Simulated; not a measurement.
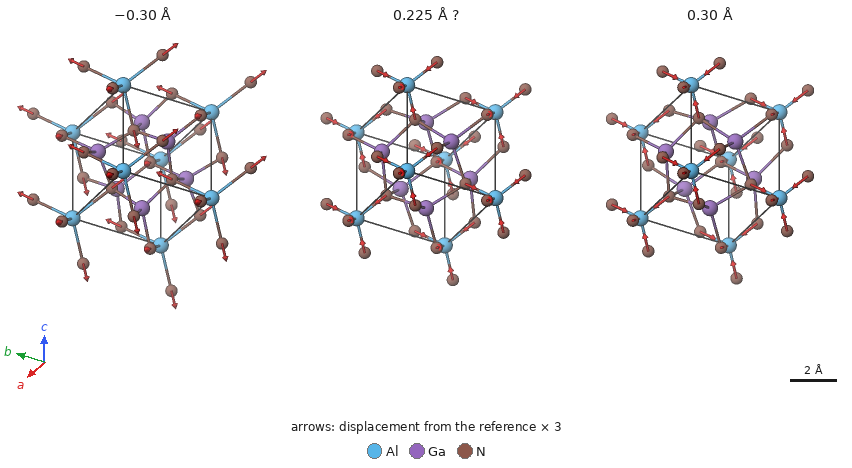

Energy scan for a crystal of AlGa3N4 (P-43m), in which a normal mode at the zone centre is frozen in with the cell fixed, the amplitude being the largest displacement of an atom. A ball-and-stick model of the cell of the calculation, seen from a free direction. Red arrows: displacements from the reference.

The calculation used an electronic-structure code, DFT r2SCAN, scalar-relativistic, plane waves, PAW. Set-up: plane-wave cutoff 500 eV; k-point mesh 6 × 6 × 6; occupations gaussian; smearing width 0.05 eV; no spin polarisation. Energies (free energies at the smearing named) are counted from the relaxed crystal.

```tsv
largest displacement (Å)	ΔE (eV/cell)
−0.3000	3.69
−0.2250	2.19
−0.1500	1.03
−0.0750	0.27
0.0000	0.00
0.0750	0.32
0.1500	1.36
0.2250	?
0.2625	4.70
0.3000	6.42
```

**One row is withheld. What is its energy?**

A straight line between the two neighbours gives 3.59 eV/cell. A cubic through the four nearest rows (0.0750, 0.1500, 0.2625, 0.3000) gives, with Lagrange weights, (−0.0667)(0.32) + (0.3333)(1.36) + (1.0667)(4.70) + (−0.3333)(6.42) = 3.31 eV/cell. The calculation gives 3.31 eV/cell, so the cubic is right to the digits shown and the straight line 0.28 eV/cell too high, as the curve bends upwards here.

The whole profile:

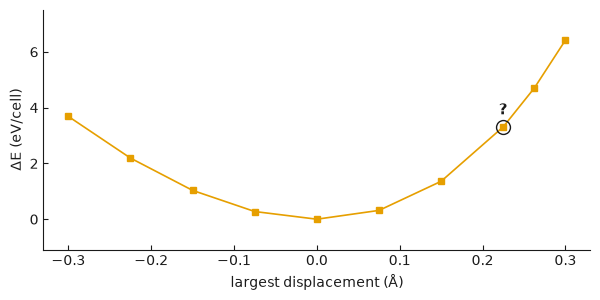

Wall times, where recorded: r2SCAN single point (10 runs, 8 atoms), 6.8 to 9 s each on 2 threads of Arm Neoverse V2; r2SCAN phonon run, 2.9 min on 2 threads of Arm Neoverse V1. Launch command: `dft run input.yaml --threads 2 --pin off --max-ram 5120MiB --backend cpu --events-out ev --progress --plain --runs-dir out`. The times give a sense of scale, and aren't a controlled comparison. The hosts were shared with other jobs. The program was a development build.
